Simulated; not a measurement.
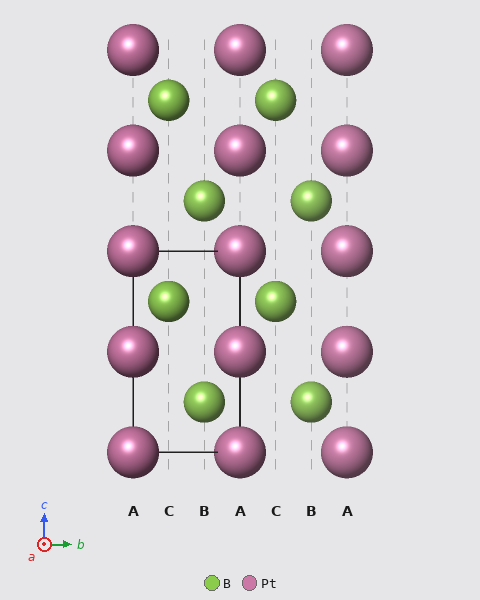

The picture looks along a close-packed row of the hexagonal mesh; c points upwards. The dashed lines mark the three columns A (0, 0), B (1/3, 2/3) and C (2/3, 1/3). The sequence starts with the first layer at or above the cell's origin.

BPt (space group P6_3/mmc, No. 194): the input geometry of an electronic-structure calculation (not necessarily at equilibrium).

### Read off the stacking sequence over one period.

Pt(A) – B(B) – Pt(A) – B(C) (four layers in 5.26 Å).

### How are the B layers alone stacked?

B layers alone: BC, the hexagonal close-packed type.

### Which positions between or in the B layers do the other atoms fill?

Pt: two octahedral sites in each hexagonal cell.

The calculation behind this (4 atoms in its input) took 41 s of wall time on one thread (processor not recorded). The program was a development build.
